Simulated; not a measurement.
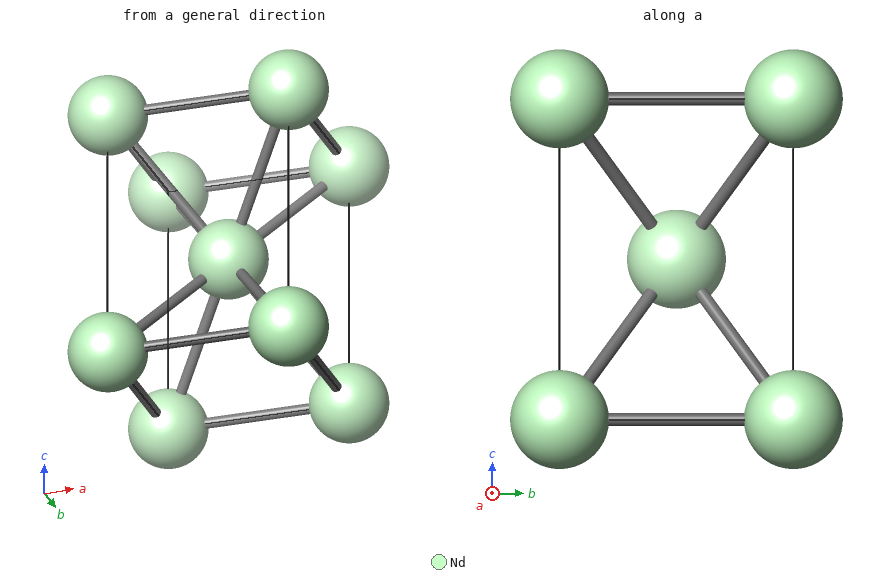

We look at a ball-and-stick model of the crystal from a general direction and along the a axis. The wireframe shows the conventional unit cell.

Sticks mark Nd–Nd up to 3.88 Å (cut-off distances).

How many atoms are there in one cell?

Answer. 2 (neodymium), counting shared atoms by their share.

What lattice type does the structure have?

Answer. Body-centred tetragonal.

Which space group does it belong to?

Answer. I4/mmm (No. 139), with Nd on 2a.

The cell started as a structure as deposited in the Crystallography Open Database. The cell was then strained or its atoms displaced on purpose. A calculation with the program used it as input.

Run time: the run behind this took 2.7 min of wall time on one thread (processor not recorded). The program was a development build.
